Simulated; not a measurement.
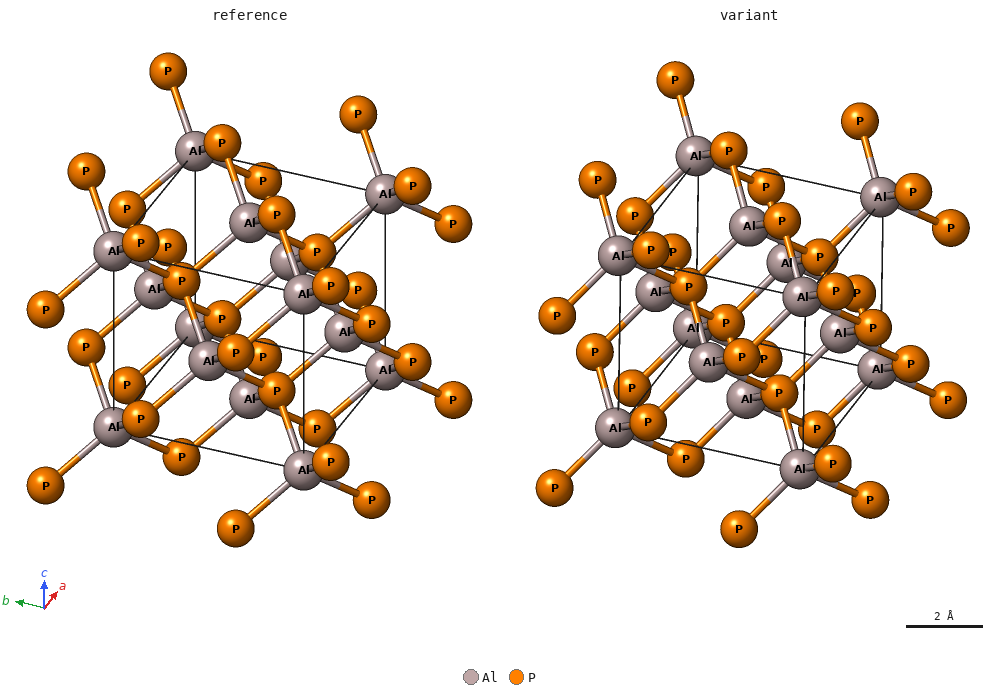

Left: a symmetric starting cell of AlP. Right: the same structure after one change, at the same scale. The picture is a ball-and-stick view of the conventional cell (4 times the calculation's cell), seen from a free direction. Lengths and directions refer to the drawn axes.

All numbers below come from an electronic-structure code, DFT PBE, scalar-relativistic, plane waves, PAW. Settings: plane-wave cutoff 420 eV; k-point mesh 8 × 8 × 8; occupations gaussian; smearing width 0.02 eV; no spin polarisation.

Q: What distinguishes the right structure from the left one?

A: The cell is strained by −4.5 % along [1 −1 −1] and −1.5 % across it (volume −7.3 %) and atoms are displaced by 0.10 Å relative to the cell: Al 0.10 Å along [−1 1 1], P 0.10 Å along [1 −1 −1]. No relaxation follows. The starting cell wasn't computed here and needn't be at equilibrium, so the pressure needn't be due to the change alone.

Q: How do the computed properties respond?

A: The pressure is 11.2 GPa (not all of it need come from the change, since the unchanged cell can be under pressure at this level too). The principal stresses (compression positive) are 5.5 GPa along [1 −1 −1] and 14.1 GPa across it. The largest forces, 1.4 eV/Å, act on Al and P; on the Al atom it points along [1 −1 −1]. The forces point straight back along the displacements (cosine −1.00). Among the bonded contacts that change: Al–P 2.360 → 2.263 to 2.445 Å. The space group (tolerance 0.01 Å) goes from F-43m (No. 216) to R3m (No. 160).

The PBE single point behind this (2 atoms in its input) took 4.9 s of wall time on one thread (processor not recorded). Launch command: `dft run input.yaml --threads 1 --pin off --max-ram 1331MiB --backend cpu --events-out ev --progress --plain --runs-dir out`. The program was a development build.
